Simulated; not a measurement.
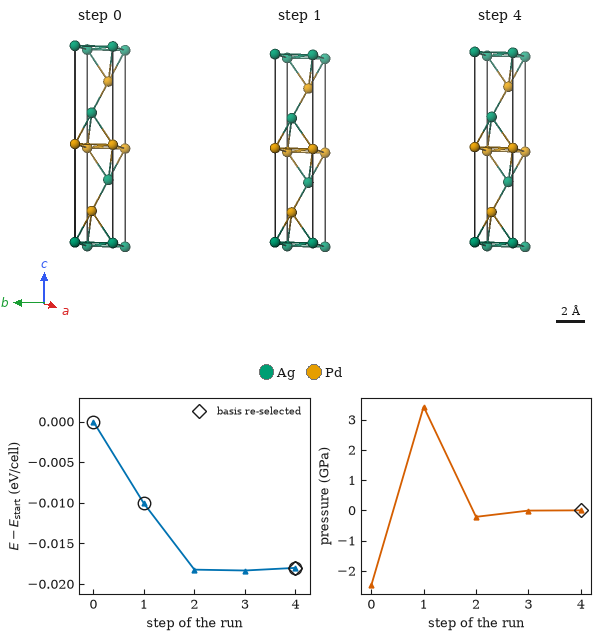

Frames of a relaxation of crystalline AgPd (a generated structure, set up in R-3m), marked on the history of the run. Style: ball-and-stick. Shown: the conventional cell (3 times the calculation's cell), from a free direction. Lengths and directions refer to the drawn axes.

Case: Pt → Pd on all its sites, cell and atoms relaxed.

All numbers below come from DFT PBE, scalar-relativistic, plane waves, PAW. (plane-wave cutoff 420 eV; k-point mesh 18 × 18 × 18; occupations gaussian; smearing width 0.1 eV; no spin polarisation; cell and atoms relaxed; force threshold 0.01 eV/Å; at most 60 steps)

What happens along the run?

Answer. The atoms keep their places relative to the cell (all moves are under 0.005 Å). Cell: a = b 2.835 → 2.850 Å (+0.5 %), c 14.469 → 14.008 Å (−3.2 %). Volume −2.2 %. Some distances before and after: Ag–Pd 2.914 → 2.856 Å, Pd–Pd 2.835 → 2.850 Å, Ag–Ag 2.835 → 2.850 Å. The space group stays R-3m (No. 166). Over 3 accepted moves (4 points after the start) the energy falls by 18.0 meV per cell of the calculation. All forces vanish by symmetry, so only the cell relaxes. Pressure: −2.48 GPa at the start and 0.00 GPa at the end. The SCF was repeated once at an unchanged geometry on a basis and grid sized afresh for the cell, which shifted the energy by 0.3 meV per cell of the calculation at most. Cost: 95 s on 1 thread of Intel(R) Xeon(R) Platinum 8259CL CPU @ 2.50GHz (Skylake/Cascade Lake) (shared host), peak memory 0.7 GiB. From step 0 to 1: volume −4.6 %, energy −10.1 meV per cell of the calculation. From step 1 to 4: volume +2.5 %, energy −7.9 meV per cell of the calculation.
